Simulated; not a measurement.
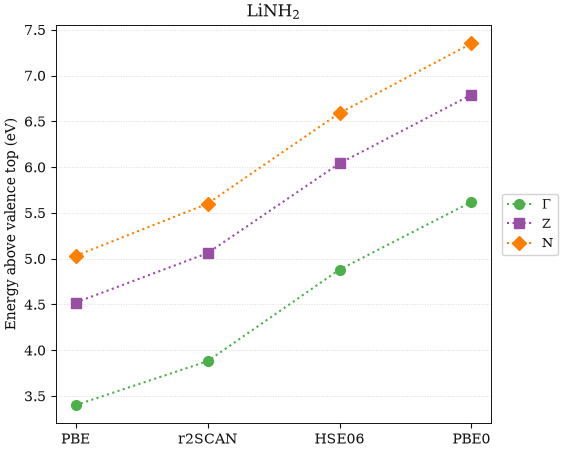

Lowest conduction level at each named k point, counted from the valence-band top at X, by several methods on one cell of LiNH2, space group I-4 (No. 82), 16 atoms in the primitive cell, relaxed with r2SCAN; a = 4.942 Å, c = 10.246 Å (tetragonal axes). All runs are without spin-orbit coupling and carry no moments. In reduced coordinates of the cell that was run, Z is (0.5, 0.5, −0.5), N is (0, 0.5, 0) and X is (0, 0, 0.5).

**Does HSE06 shift these levels rigidly from PBE?**

The shifts are +1.48 eV at Γ, +1.52 eV at Z and +1.56 eV at N, and at points that aren't plotted +1.59 eV (X), +1.60 eV (P), +1.53 eV (Σ) and +1.59 eV (Y): over the named points that both runs hold, a spread of 0.12 eV on a mean of 1.55 eV, so one shift describes them well.

**How do the methods rank at Γ?**

From low to high: PBE 3.40, r2SCAN 3.88, HSE06 4.88, PBE0 5.62 eV.

**Do the methods agree on which of these conduction levels is lowest?**

Yes: all put it at Γ.

```
method  program  Γ (eV)  Z (eV)  N (eV)
   PBE  unnamed    3.40    4.52    5.03
r2SCAN  unnamed    3.88    5.06    5.60
 HSE06  unnamed    4.88    6.04    6.59
  PBE0  unnamed    5.62    6.79    7.35
```

Settings. PBE: built-in PAW set, 8×8×8 k mesh, 420 eV cutoff, Fermi-Dirac smearing of 0.02 eV. r2SCAN: built-in PAW set, 8×8×8 k mesh, 500 eV cutoff, fixed occupations. HSE06: built-in PAW set, 4×4×4 k mesh, 420 eV cutoff, fixed occupations. PBE0: built-in PAW set, 4×4×4 k mesh, 420 eV cutoff, fixed occupations.

The cell comes from a database of computed structures, and whether it is the stable form of this composition wasn't checked. r2SCAN, HSE06 and PBE0: the PAW data sets were made with another functional. LDA, GGA and most meta-GGA functionals understate gaps. HSE06 and PBE0: the k mesh is coarse, so the values aren't converged, least of all with exact exchange. In reduced coordinates of the cell that was run, X is (0, 0, 0.5), P is (0.25, 0.25, 0.25), Σ is (−0.308, 0.308, 0.308) and Y is (−0.116, 0.116, 0.5).

Wall-clock times with 16 atoms in the input: PBE band structure, 5.1 s; r2SCAN single point, 8.8 s; PBE0 single point, 53 s; HSE06 single point, 54 s. They ran on one NVIDIA H100 GPU, with 2 threads of AMD EPYC 7R13 (Zen 3). Each time covers all that its run computed. The hosts were shared, and the program was a development build.
